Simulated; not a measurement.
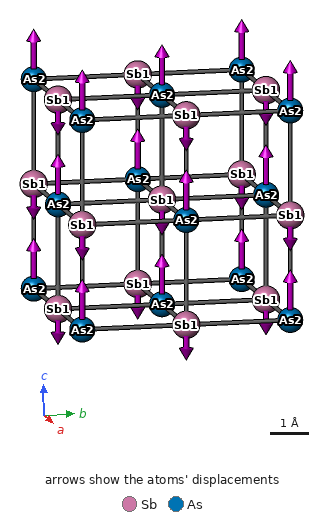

The lowest optical mode of a crystal of SbAs, space group Fm-3m (No. 225), at the zone centre. The purple arrows give the relative displacements of the atoms. The picture is a ball-and-stick view of the conventional cell (4 times the calculation's cell), seen from a free direction. Lengths and directions refer to the drawn axes.

Computed with an electronic-structure code, DFT PBEsol, scalar-relativistic, plane waves, PAW. Set-up: plane-wave cutoff 420 eV; k-point mesh 12 × 12 × 12; occupations fermi dirac; smearing width 0.15 eV; no spin polarisation.

The frequencies depend somewhat on the k-mesh and the smearing.

### Is this crystal at a minimum with respect to the drawn distortion?

No. This is the T₁u mode (triply degenerate; one member of the set is drawn) at 121i cm⁻¹, the only optical level, infrared-active by symmetry. The As sublattice moves against the Sb sublattice, along c; it stretches short As–Sb bonds (2.88 Å); the kinetic energy is shared as As 62 %, Sb 38 %. In this calculation the crystal has no gap, so free carriers would screen its infrared response. The frequency is imaginary, so the structure is unstable against this distortion. Freezing in the drawn pattern lowers the space group from Fm-3m to I4mm (No. 107).

A run of the PBEsol phonon calculation behind this needed 3.4 min on one thread of Arm Neoverse V1, with a peak memory of 1.5 GiB. Command: `dft run input.yaml --threads 1 --pin off --max-ram 3072MiB --backend cpu --events-out ev --progress --plain --runs-dir out`. The host was shared, and the program was a development build.
